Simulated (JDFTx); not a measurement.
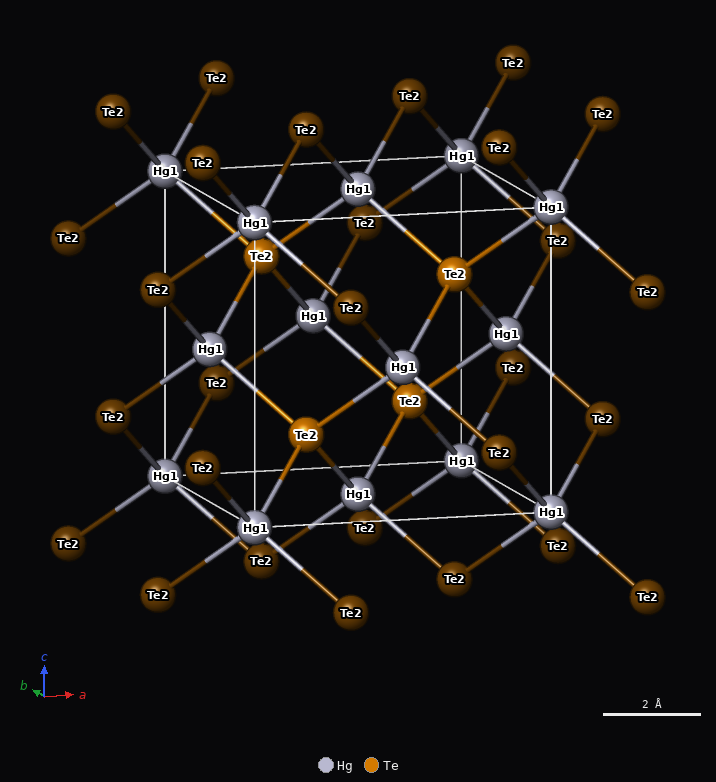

Figure 1. The input geometry (ball-and-stick view of the cell 4 times as large as that of the calculation, set on its symmetry axes, seen slightly off an axis; neighbours outside the cell are drawn fainter; atoms are numbered from 1 in the order of the input). An atom can appear more than once, as a periodic image.

Geometry relaxation of HgTe (part 1 of 2)

HgTe (F-43m, 2 atoms in the cell), computed with Kohn-Sham DFT of a periodic cell, TPSS, SG15-PBE-1.2, no spin polarisation (JDFTx 1.7.0 (patched build)).

The structure derives from an entry of the Crystallography Open Database.

### The input
```
include HgTe.lattice
coords-type Lattice
include HgTe.ionpos

ion-species pseudo/Hg.upf
ion-species pseudo/Te.upf
elec-cutoff 40 320
elec-ex-corr mgga-TPSS
kpoint-folding 2 2 2
elec-smearing Fermi 0.0018374661
elec-n-bands 25
electronic-SCF nIterations 100 energyDiffThreshold 1e-09
electronic-minimize nIterations 30 energyDiffThreshold 1e-7
forces-output-coords Cartesian
lattice-minimize nIterations 40 energyDiffThreshold 1e-6

dump-name run.$VAR
dump End Ecomponents EigStats BandEigs Kpoints Forces Stress
```

### File HgTe.lattice
```
lattice \
    0.0000000000     6.0745246276     6.0745246276 \
    6.0745246276     0.0000000000     6.0745246276 \
    6.0745246276     6.0745246276     0.0000000000
```

### File HgTe.ionpos
```
ion Hg     0.0000000000     0.0000000000     0.0000000000 1
ion Te     0.7500000000     0.7500000000     0.7500000000 1
```

Machine: 1 thread of Intel Xeon (Granite Rapids), 32 GiB of memory available, shared host.

Command:
```bash
jdftx -c 1 -i HgTe.in -o HgTe.out
```

### Output
```
*************** JDFTx 1.7.0 (patched build) ***************

Input parsed successfully to the following command list (including defaults):
[... the input with its defaults ...]

---------- Setting up symmetries ----------

Found 48 point-group symmetries of the bravais lattice
Found 24 space-group symmetries with basis
Applied RMS atom displacement 0 bohrs to make symmetries exact.

---------- Initializing the Grid ----------
R =
[            0      6.07452      6.07452  ]
[      6.07452            0      6.07452  ]
[      6.07452      6.07452            0  ]
unit cell volume = 448.298
G =
[  -0.517175   0.517175   0.517175  ]
[   0.517175  -0.517175   0.517175  ]
[   0.517175   0.517175  -0.517175  ]
Minimum fftbox size, Smin = [  72  72  72  ]
Chosen fftbox size, S = [  72  72  72  ]

---------- Initializing tighter grid for wavefunction operations ----------
R =
[            0      6.07452      6.07452  ]
[      6.07452            0      6.07452  ]
[      6.07452      6.07452            0  ]
unit cell volume = 448.298
G =
[  -0.517175   0.517175   0.517175  ]
[   0.517175  -0.517175   0.517175  ]
[   0.517175   0.517175  -0.517175  ]
Minimum fftbox size, Smin = [  52  52  52  ]
Chosen fftbox size, S = [  54  54  54  ]

---------- Exchange Correlation functional ----------
Initalized TPSS mGGA exchange.
Initalized TPSS mGGA correlation.

---------- Setting up pseudopotentials ----------
Width of ionic core gaussian charges (only for fluid interactions / plotting) set to 0

Reading pseudopotential file 'pseudo/Hg.upf':
  'Hg' pseudopotential, 'PBE' functional
  Generated using ONCVPSP code by D. R. Hamann
  20 valence electrons, 0 orbitals, 8 projectors, 602 radial grid points, with lMax = 3
  Core radius for overlap checks: 2.90 bohrs.

Reading pseudopotential file 'pseudo/Te.upf':
  'Te' pseudopotential, 'PBE' functional
  Generated using ONCVPSP code by D. R. Hamann
  16 valence electrons, 0 orbitals, 6 projectors, 602 radial grid points, with lMax = 2
  Core radius for overlap checks: 2.40 bohrs.

Initialized 2 species with 2 total atoms.

Folded 1 k-points by 2x2x2 to 8 k-points.

---------- Setting up k-points, bands, fillings ----------
Reduced to 3 k-points under symmetry.
Computing the number of bands and number of electrons
Calculating initial fillings.
nElectrons:  36.000000   nBands: 25   nStates: 3

----- Setting up reduced wavefunction bases (one per k-point) -----
average nbasis = 5449.875 , ideal nbasis = 5416.901

---------- Setting up ewald sum ----------
Optimum gaussian width for ewald sums = 2.758944 bohr.
Real space sum over 1331 unit cells with max indices [  5  5  5  ]
Reciprocal space sum over 2197 terms with max indices [  6  6  6  ]

---------- Allocating electronic variables ----------
Initializing wave functions:  (No orbitals for LCAO)  bandwidth-limited random numbers

--------- Lattice Minimization ---------

Setting the auxilliary hamiltonian equal to the subspace hamiltonian.

-------- Electronic minimization -----------
Will mix electronic and kinetic density at each iteration.
	FillingsUpdate:  mu: +1.682291613  nElectrons: 36.000000
	FillingsUpdate:  mu: -1.472683354  nElectrons: 36.000000
SCF: Cycle:  0   F: -217.958108900003168   dF: -9.123e+01   |Residual|: 8.154e+00   |deigs|: 3.399e+00
	FillingsUpdate:  mu: -1.084579929  nElectrons: 36.000000
SCF: Cycle:  1   F: -228.189288295770979   dF: -1.023e+01   |Residual|: 1.686e+01   |deigs|: 6.323e-01
	FillingsUpdate:  mu: -1.928258063  nElectrons: 36.000000
SCF: Cycle:  2   F: -209.800931686202716   dF: +1.839e+01   |Residual|: 3.290e+01   |deigs|: 9.947e-01
	FillingsUpdate:  mu: -1.433864934  nElectrons: 36.000000
SCF: Cycle:  3   F: -213.937419498497860   dF: -4.136e+00   |Residual|: 3.192e+01   |deigs|: 6.170e-01
	FillingsUpdate:  mu: -0.145122090  nElectrons: 36.000000
SCF: Cycle:  4   F: -233.719770821989556   dF: -1.978e+01   |Residual|: 1.677e+01   |deigs|: 1.995e+00
	FillingsUpdate:  mu: -0.051964584  nElectrons: 36.000000
SCF: Cycle:  5   F: -235.874273571109569   dF: -2.155e+00   |Residual|: 1.439e+01   |deigs|: 2.221e-01
	FillingsUpdate:  mu: +0.418320686  nElectrons: 36.000000
SCF: Cycle:  6   F: -242.155746702091903   dF: -6.281e+00   |Residual|: 2.108e+00   |deigs|: 1.275e+00
	FillingsUpdate:  mu: +0.394250343  nElectrons: 36.000000
SCF: Cycle:  7   F: -242.230852216254306   dF: -7.511e-02   |Residual|: 1.927e+00   |deigs|: 6.894e-02
	FillingsUpdate:  mu: +0.171847328  nElectrons: 36.000000
SCF: Cycle:  8   F: -241.258648865586736   dF: +9.722e-01   |Residual|: 5.127e+00   |deigs|: 4.139e-01
	FillingsUpdate:  mu: +0.267393009  nElectrons: 36.000000
SCF: Cycle:  9   F: -241.959679668397570   dF: -7.010e-01   |Residual|: 3.237e+00   |deigs|: 1.995e-01
	FillingsUpdate:  mu: +0.295337898  nElectrons: 36.000000
SCF: Cycle: 10   F: -242.145424737508478   dF: -1.857e-01   |Residual|: 2.358e+00   |deigs|: 6.066e-02
	FillingsUpdate:  mu: +0.331807465  nElectrons: 36.000000
SCF: Cycle: 11   F: -242.266154961161362   dF: -1.207e-01   |Residual|: 1.237e+00   |deigs|: 6.733e-02
	FillingsUpdate:  mu: +0.363794573  nElectrons: 36.000000
SCF: Cycle: 12   F: -242.295672206473199   dF: -2.952e-02   |Residual|: 2.560e-01   |deigs|: 5.741e-02
	FillingsUpdate:  mu: +0.354352899  nElectrons: 36.000000
SCF: Cycle: 13   F: -242.294893168491882   dF: +7.790e-04   |Residual|: 1.508e-01   |deigs|: 1.985e-02
	FillingsUpdate:  mu: +0.352738327  nElectrons: 36.000000
SCF: Cycle: 14   F: -242.294612677201599   dF: +2.805e-04   |Residual|: 1.782e-01   |deigs|: 2.657e-03
	FillingsUpdate:  mu: +0.353022054  nElectrons: 36.000000
SCF: Cycle: 15   F: -242.295837243491889   dF: -1.225e-03   |Residual|: 1.118e-01   |deigs|: 4.424e-03
	FillingsUpdate:  mu: +0.355844411  nElectrons: 36.000000
SCF: Cycle: 16   F: -242.295441896984016   dF: +3.953e-04   |Residual|: 1.000e-01   |deigs|: 1.474e-02
	FillingsUpdate:  mu: +0.354803741  nElectrons: 36.000000
SCF: Cycle: 17   F: -242.296468695269766   dF: -1.027e-03   |Residual|: 1.793e-02   |deigs|: 6.377e-03
	FillingsUpdate:  mu: +0.354235454  nElectrons: 36.000000
SCF: Cycle: 18   F: -242.296543992525841   dF: -7.530e-05   |Residual|: 9.215e-03   |deigs|: 1.754e-03
	FillingsUpdate:  mu: +0.353957553  nElectrons: 36.000000
SCF: Cycle: 19   F: -242.296549387919669   dF: -5.395e-06   |Residual|: 2.067e-03   |deigs|: 5.068e-04
	FillingsUpdate:  mu: +0.353912380  nElectrons: 36.000000
SCF: Cycle: 20   F: -242.296550487051519   dF: -1.099e-06   |Residual|: 9.455e-04   |deigs|: 2.701e-04
	FillingsUpdate:  mu: +0.353916835  nElectrons: 36.000000
SCF: Cycle: 21   F: -242.296550823306490   dF: -3.363e-07   |Residual|: 5.119e-04   |deigs|: 8.525e-05
	FillingsUpdate:  mu: +0.353905025  nElectrons: 36.000000
SCF: Cycle: 22   F: -242.296550893641779   dF: -7.034e-08   |Residual|: 1.220e-04   |deigs|: 3.647e-05
	FillingsUpdate:  mu: +0.353901013  nElectrons: 36.000000
SCF: Cycle: 23   F: -242.296550904647461   dF: -1.101e-08   |Residual|: 8.064e-05   |deigs|: 9.841e-06
	FillingsUpdate:  mu: +0.353899733  nElectrons: 36.000000
SCF: Cycle: 24   F: -242.296550907976723   dF: -3.329e-09   |Residual|: 2.319e-05   |deigs|: 8.468e-06
	FillingsUpdate:  mu: +0.353898654  nElectrons: 36.000000
SCF: Cycle: 25   F: -242.296550908950309   dF: -9.736e-10   |Residual|: 7.142e-06   |deigs|: 4.103e-06
	FillingsUpdate:  mu: +0.353898382  nElectrons: 36.000000
SCF: Cycle: 26   F: -242.296550909504020   dF: -5.537e-10   |Residual|: 1.252e-05   |deigs|: 1.750e-06
SCF: Converged (|Delta E|<1.000000e-09 for 2 iters).

Setting wave functions to eigenvectors of Hamiltonian
# Lattice vectors:
R =
[            0      6.07452      6.07452  ]
[      6.07452            0      6.07452  ]
[      6.07452      6.07452            0  ]
unit cell volume = 448.298

# Strain tensor in Cartesian coordinates:
[            0            0            0  ]
[            0            0            0  ]
[            0            0            0  ]

# Stress tensor in Cartesian coordinates [Eh/a0^3]:
[ -0.000326428            0            0  ]
[            0 -0.000326428            0  ]
[            0            0 -0.000326428  ]

# Ionic positions in lattice coordinates:
ion Hg   0.000000000000000   0.000000000000000   0.000000000000000 1
ion Te   0.750000000000000   0.750000000000000   0.750000000000000 1

# Forces in Cartesian coordinates:
force Hg   0.000000000000000   0.000000000000000  -0.000000000000000 1
force Te  -0.000000000000000  -0.000000000000000   0.000000000000000 1

# Energy components:
   Eewald =     -144.9046944940821504
       EH =       77.3371622342565672
     Eloc =     -224.1771407826426241
      Enl =      -19.1411028630693494
      Exc =      -22.8524658172593433
       KE =       91.4425680105768492
-------------------------------------
     Etot =     -242.2956737122200934
       TS =        0.0008771972839187
-------------------------------------
        F =     -242.2965509095040204

LatticeMinimize: Iter:   0  F: -242.296550909504020  |grad|_K:  3.312e-02

-------- Electronic minimization -----------
Will mix electronic and kinetic density at each iteration.
	FillingsUpdate:  mu: +0.353898382  nElectrons: 36.000000
	FillingsUpdate:  mu: +0.345522636  nElectrons: 36.000000
SCF: Cycle:  0   F: -242.296026169298415   dF: -6.478e-04   |Residual|: 2.574e-01   |deigs|: 8.520e-05
	FillingsUpdate:  mu: +0.347950478  nElectrons: 36.000000
SCF: Cycle:  1   F: -242.297527612875399   dF: -1.501e-03   |Residual|: 7.917e-02   |deigs|: 8.979e-03
	FillingsUpdate:  mu: +0.348991927  nElectrons: 36.000000
SCF: Cycle:  2   F: -242.297617016307896   dF: -8.940e-05   |Residual|: 1.772e-02   |deigs|: 2.535e-03
	FillingsUpdate:  mu: +0.349172587  nElectrons: 36.000000
SCF: Cycle:  3   F: -242.297621888448219   dF: -4.872e-06   |Residual|: 6.619e-03   |deigs|: 6.256e-04
	FillingsUpdate:  mu: +0.349261107  nElectrons: 36.000000
SCF: Cycle:  4   F: -242.297622646809941   dF: -7.584e-07   |Residual|: 2.242e-03   |deigs|: 1.596e-04
	FillingsUpdate:  mu: +0.349245624  nElectrons: 36.000000
SCF: Cycle:  5   F: -242.297622755189877   dF: -1.084e-07   |Residual|: 5.385e-04   |deigs|: 7.095e-05
	FillingsUpdate:  mu: +0.349249557  nElectrons: 36.000000
SCF: Cycle:  6   F: -242.297622785114839   dF: -2.992e-08   |Residual|: 3.331e-04   |deigs|: 2.378e-05
	FillingsUpdate:  mu: +0.349252737  nElectrons: 36.000000
SCF: Cycle:  7   F: -242.297622789247271   dF: -4.132e-09   |Residual|: 1.096e-04   |deigs|: 1.487e-05
	FillingsUpdate:  mu: +0.349249342  nElectrons: 36.000000
SCF: Cycle:  8   F: -242.297622790804439   dF: -1.557e-09   |Residual|: 5.735e-05   |deigs|: 6.497e-06
	FillingsUpdate:  mu: +0.349247879  nElectrons: 36.000000
SCF: Cycle:  9   F: -242.297622791202542   dF: -3.981e-10   |Residual|: 1.698e-05   |deigs|: 3.401e-06
	FillingsUpdate:  mu: +0.349247378  nElectrons: 36.000000
SCF: Cycle: 10   F: -242.297622791359117   dF: -1.566e-10   |Residual|: 1.337e-05   |deigs|: 7.096e-07
SCF: Converged (|Delta E|<1.000000e-09 for 2 iters).

Setting wave functions to eigenvectors of Hamiltonian
LatticeMinimize: 	Wolfe criterion not satisfied: alpha: 1  (E-E0)/|gdotd0|: -0.977301  gdotd/gdotd0: 0.95708 (taking cubic step)

-------- Electronic minimization -----------
Will mix electronic and kinetic density at each iteration.
	FillingsUpdate:  mu: +0.349247378  nElectrons: 36.000000
	FillingsUpdate:  mu: +0.332750873  nElectrons: 36.000000
SCF: Cycle:  0   F: -242.293356142999954   dF: -2.663e-03   |Residual|: 5.120e-01   |deigs|: 3.398e-04
	FillingsUpdate:  mu: +0.337449832  nElectrons: 36.000000
SCF: Cycle:  1   F: -242.299238769678368   dF: -5.883e-03   |Residual|: 1.582e-01   |deigs|: 1.789e-02
	FillingsUpdate:  mu: +0.339560138  nElectrons: 36.000000
SCF: Cycle:  2   F: -242.299603747034382   dF: -3.650e-04   |Residual|: 3.502e-02   |deigs|: 5.165e-03
	FillingsUpdate:  mu: +0.339910597  nElectrons: 36.000000
SCF: Cycle:  3   F: -242.299622269296265   dF: -1.852e-05   |Residual|: 1.325e-02   |deigs|: 1.269e-03
	FillingsUpdate:  mu: +0.340097334  nElectrons: 36.000000
SCF: Cycle:  4   F: -242.299625112015065   dF: -2.843e-06   |Residual|: 4.434e-03   |deigs|: 3.414e-04
	FillingsUpdate:  mu: +0.340067462  nElectrons: 36.000000
SCF: Cycle:  5   F: -242.299625535044925   dF: -4.230e-07   |Residual|: 9.547e-04   |deigs|: 1.595e-04
	FillingsUpdate:  mu: +0.340075773  nElectrons: 36.000000
SCF: Cycle:  6   F: -242.299625652039936   dF: -1.170e-07   |Residual|: 7.900e-04   |deigs|: 5.922e-05
	FillingsUpdate:  mu: +0.340085207  nElectrons: 36.000000
SCF: Cycle:  7   F: -242.299625668537857   dF: -1.650e-08   |Residual|: 2.566e-04   |deigs|: 3.703e-05
	FillingsUpdate:  mu: +0.340076382  nElectrons: 36.000000
SCF: Cycle:  8   F: -242.299625674534440   dF: -5.997e-09   |Residual|: 1.117e-04   |deigs|: 1.587e-05
	FillingsUpdate:  mu: +0.340075154  nElectrons: 36.000000
SCF: Cycle:  9   F: -242.299625675907066   dF: -1.373e-09   |Residual|: 4.209e-05   |deigs|: 4.411e-06
	FillingsUpdate:  mu: +0.340074690  nElectrons: 36.000000
SCF: Cycle: 10   F: -242.299625676682183   dF: -7.751e-10   |Residual|: 2.782e-05   |deigs|: 1.250e-06
	FillingsUpdate:  mu: +0.340075288  nElectrons: 36.000000
SCF: Cycle: 11   F: -242.299625676724531   dF: -4.235e-11   |Residual|: 5.463e-05   |deigs|: 2.602e-06
SCF: Converged (|Delta E|<1.000000e-09 for 2 iters).

Setting wave functions to eigenvectors of Hamiltonian
# Lattice vectors:
R =
[            0      6.12013      6.12013  ]
[      6.12013            0      6.12013  ]
[      6.12013      6.12013            0  ]
unit cell volume = 458.471

# Strain tensor in Cartesian coordinates:
[   0.00750736            0            0  ]
[            0   0.00750736            0  ]
[            0            0   0.00750736  ]

# Stress tensor in Cartesian coordinates [Eh/a0^3]:
[ -0.000279281            0            0  ]
[            0 -0.000279281            0  ]
[            0            0 -0.000279281  ]

# Ionic positions in lattice coordinates:
ion Hg  -0.000000000000000   0.000000000000000  -0.000000000000000 1
ion Te   0.750000000000000   0.750000000000000   0.750000000000000 1

# Forces in Cartesian coordinates:
force Hg  -0.000000000000000  -0.000000000000000   0.000000000000000 1
force Te   0.000000000000000  -0.000000000000000  -0.000000000000000 1

# Energy components:
   Eewald =     -143.8249492460946897
       EH =       78.0452828968402770
     Eloc =     -225.9556529587736406
      Enl =      -19.1482017049965663
      Exc =      -22.8427072606343486
       KE =       91.4274797898235079
-------------------------------------
     Etot =     -242.2987484838354817
       TS =        0.0008771928890586
-------------------------------------
        F =     -242.2996256767245313

LatticeMinimize: Iter:   1  F: -242.299625676724531  |grad|_K:  2.898e-02  alpha:  3.000e+00  linmin: -1.000e+00

-------- Electronic minimization -----------
Will mix electronic and kinetic density at each iteration.
	FillingsUpdate:  mu: +0.340075288  nElectrons: 36.000000
	FillingsUpdate:  mu: +0.192780612  nElectrons: 36.000000
SCF: Cycle:  0   F: -241.800994567321538   dF: -3.551e-01   |Residual|: 4.770e+00   |deigs|: 3.384e-02
	FillingsUpdate:  mu: +0.225558900  nElectrons: 36.000000
SCF: Cycle:  1   F: -242.257828505252206   dF: -4.568e-01   |Residual|: 1.613e+00   |deigs|: 1.734e-01
	FillingsUpdate:  mu: +0.250711653  nElectrons: 36.000000
[... 11 further cycles ...]
SCF: Cycle: 13   F: -242.310956287679033   dF: -7.188e-10   |Residual|: 3.468e-05   |deigs|: 2.293e-06
	FillingsUpdate:  mu: +0.255743275  nElectrons: 36.000000
SCF: Cycle: 14   F: -242.310956287889326   dF: -2.103e-10   |Residual|: 2.391e-05   |deigs|: 8.486e-07
SCF: Converged (|Delta E|<1.000000e-09 for 2 iters).

Setting wave functions to eigenvectors of Hamiltonian
# Lattice vectors:
R =
[            0      6.43577      6.43577  ]
[      6.43577            0      6.43577  ]
[      6.43577      6.43577            0  ]
unit cell volume = 533.128

# Strain tensor in Cartesian coordinates:
[    0.0594687            0            0  ]
[            0    0.0594687            0  ]
[            0            0    0.0594687  ]

# Stress tensor in Cartesian coordinates [Eh/a0^3]:
[ -5.45768e-05            0            0  ]
[            0 -5.45768e-05            0  ]
[            0            0 -5.45768e-05  ]

# Ionic positions in lattice coordinates:
ion Hg  -0.000000000000000   0.000000000000000   0.000000000000000 1
ion Te   0.750000000000000   0.750000000000000   0.750000000000000 1

# Forces in Cartesian coordinates:
force Hg   0.000000000000000  -0.000000000000000  -0.000000000000000 1
force Te  -0.000000000000000   0.000000000000000   0.000000000000000 1

# Energy components:
   Eewald =     -136.7710977926035980
       EH =       82.7669195926112877
     Eloc =     -237.6792161118690672
      Enl =      -19.1874202439258177
      Exc =      -22.7845062812893069
       KE =       91.3452417596177497
-------------------------------------
     Etot =     -242.3100790774587381
       TS =        0.0008772104305824
-------------------------------------
        F =     -242.3109562878893257

LatticeMinimize: Iter:   2  F: -242.310956287889326  |grad|_K:  6.585e-03  alpha:  1.000e+00  linmin: -1.000e+00
```
